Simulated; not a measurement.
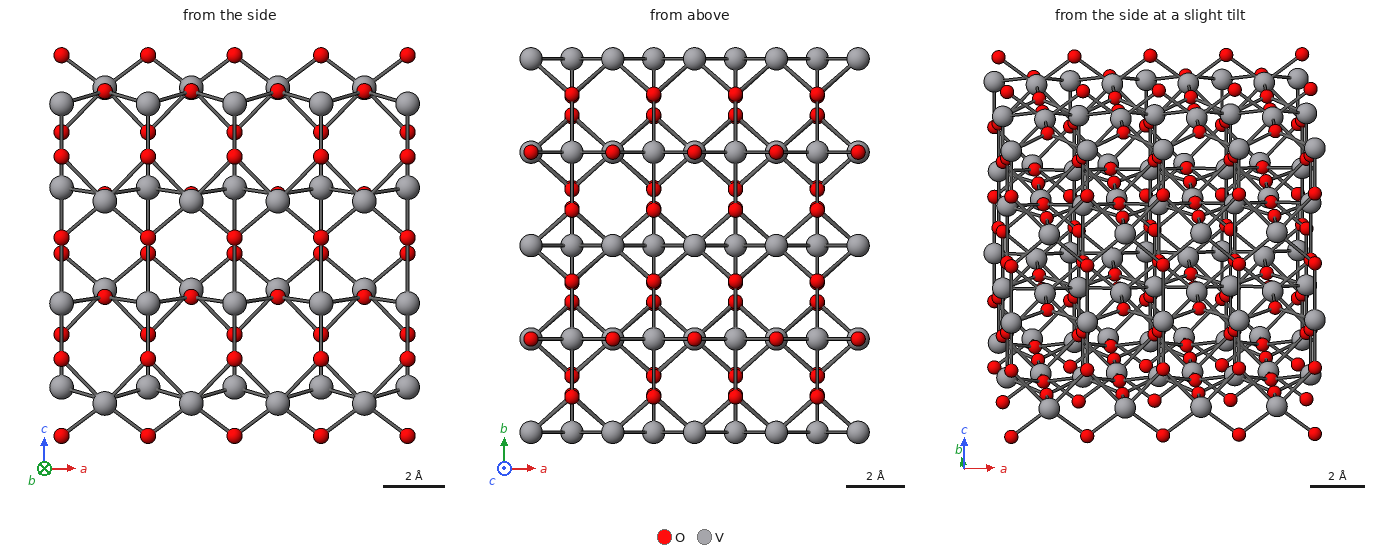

A ball-and-stick picture of a periodic slab, seen from the side, from above and from the side at a slight tilt. The surface normal points up in side views; the vacuum is left out. 4×2 cells are drawn in the plane, with atoms at the edges repeated.

The cell holds 8 V, 16 O. The slab was cut from bulk VO2 (Pnnm).

Q: What do the upper and lower surfaces expose?

A: The top face ends in O, the bottom face in O. The two faces are alike.

Q: What is the slab's thickness, atom centre to atom centre?

A: About 12 Å from the lowest to the highest atom.

Q: Name the surface by its Miller indices.

A: (1 0 1).

Method used: DFT PBE, scalar-relativistic, plane waves, PAW. It ran with cutoff 420 eV, k-grid 12×6×1, Gaussian smearing of 0.1 eV, collinear spins.

Q: Give the work function of each face.

A: 5.44 eV on both faces.

Starting structure: an entry, possibly a prediction, of the Crystallography Open Database, from which, or from its relaxed cell, a slab was cut. The atoms were relaxed in a fixed cell with DFT PBE, scalar-relativistic, plane waves, PAW.

Cost: the PBE relaxation behind this (24 atoms in its input) took 33 min (wall time) on 2 threads of Arm Neoverse V2, with a peak memory of 2.7 GiB. Launch command: `dft run input.yaml --threads 2 --pin off --max-ram 5120MiB --backend cpu --events-out ev --progress --plain --runs-dir out`. The host was shared with other jobs. The program was a development build.
